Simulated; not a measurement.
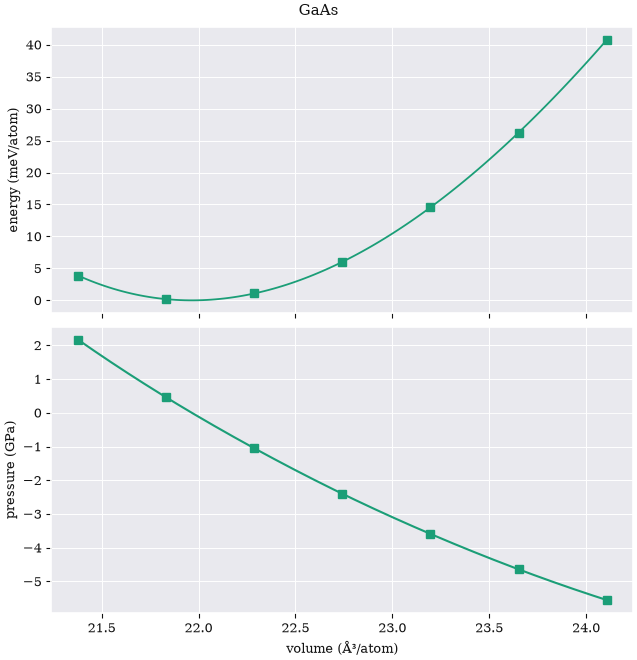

The figure shows the energy and pressure against volume for GaAs, space group P6_3mc (No. 186).

The given structure:
```yaml
crystal:
  lattice:
    - [3.99359, 0.00000, 0.00000]
    - [-1.99680, 3.45855, 0.00000]
    - [0.00000, 0.00000, 6.58611]
  atoms:
    - { symbol: As, position: [0.66667, 0.33333, 0.87402] }
    - { symbol: As, position: [0.33333, 0.66667, 0.37402] }
    - { symbol: Ga, position: [0.66667, 0.33333, 0.49998] }
    - { symbol: Ga, position: [0.33333, 0.66667, 0.99998] }
```

Calculation: plane-wave DFT, no spin polarisation; energies at scaled volumes of the given cell, shape and fractions fixed, counted from the fit's minimum, third-order Birch-Murnaghan fit. Level: PBEsol with D3(BJ).

k mesh 8×8×4; occupations Fermi–Dirac; smearing width 0.05 eV; potentials built-in PAW; wave cutoff 420 eV; density cutoff 1680 eV.

**What equilibrium volume and bulk modulus follow from the curve?**

A third-order Birch–Murnaghan fit gives V0 = 21.96 Å³/atom, B0 = 75.2 GPa and B′ = 4.9.

**Read off the course of the pressure.**

It falls from 2.17 GPa at volume 21.38 Å³/atom to −5.55 GPa at 24.11 Å³/atom, and changes sign near 21.97 Å³/atom.

Caveats: shape and atomic fractions are frozen while scaling, which makes layered, chain and framework solids too stiff.

Run time: the PBEsol+D3(BJ) equation of state behind this (4 atoms in its input) took 14 s of wall time on 2 threads of Intel Xeon Platinum 8581C (Emerald Rapids). The host was shared, and the program was a development build.
